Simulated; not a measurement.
Co₃Si

```cif
data_structure
_symmetry_space_group_name_H-M 'P 1'
_symmetry_Int_Tables_number 1
_cell_length_a 4.8891
_cell_length_b 4.8891
_cell_length_c 3.9041
_cell_angle_alpha 90.000
_cell_angle_beta 90.000
_cell_angle_gamma 120.000
_cell_volume 80.82
loop_
_atom_site_label
_atom_site_type_symbol
_atom_site_fract_x
_atom_site_fract_y
_atom_site_fract_z
_atom_site_occupancy
Co1 Co 0.16642 0.33284 0.75000 1
Co2 Co 0.66716 0.83358 0.75000 1
Co3 Co 0.16642 0.83358 0.75000 1
Co4 Co 0.83358 0.66716 0.25000 1
Co5 Co 0.33284 0.16642 0.25000 1
Co6 Co 0.83358 0.16642 0.25000 1
Si1 Si 0.66667 0.33333 0.75000 1
Si2 Si 0.33333 0.66667 0.25000 1
```

Space group P6₃/mmc; a cell that goes back to a database of computed crystals (as listed there, or changed since), not necessarily the ambient phase; computed without spin polarisation.

Computed with DFT PBEsol, scalar-relativistic, plane waves, PAW.

**What can the converged valence pseudo-density and electron localisation function tell about the bonding?**

Co–Si (2.41 Å): ρ is about 0.41 e/Å³ halfway; the ELF peaks at about 0.60 in the valence shell of Si, 0.9 Å from its nucleus, and is about 0.40 at the midpoint.
Bader's partition of the density gives Co −0.16 and Si +0.49 e.

**Which way does charge flow, and how much by Bader's partition?**

Electrons move from Si towards Co. Bader charges: Co −0.16 and Si +0.49 e.

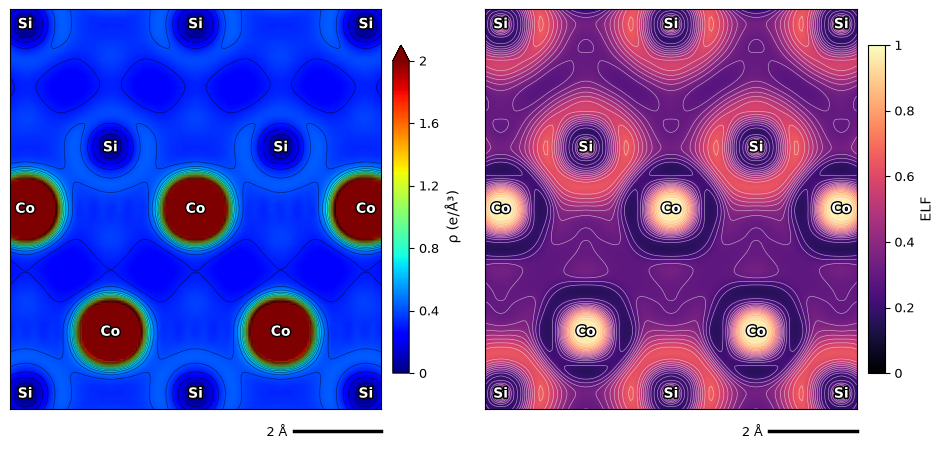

Computed valence pseudo-density and electron localisation function on the (110) plane of the conventional cell, in this order. 

In a PAW calculation such maps are meaningful between the atoms, not at the nuclei.

Cost: the PBEsol single point behind this (8 atoms in its input) needed 2 min on 2 threads of Arm Neoverse V1, with a peak memory of 1.2 GiB. Command: `dft run input.yaml --threads 2 --pin off --max-ram 5120MiB --backend cpu --events-out ev --progress --plain --runs-dir out`. The host was shared, so the time is rough. The program was a development build.
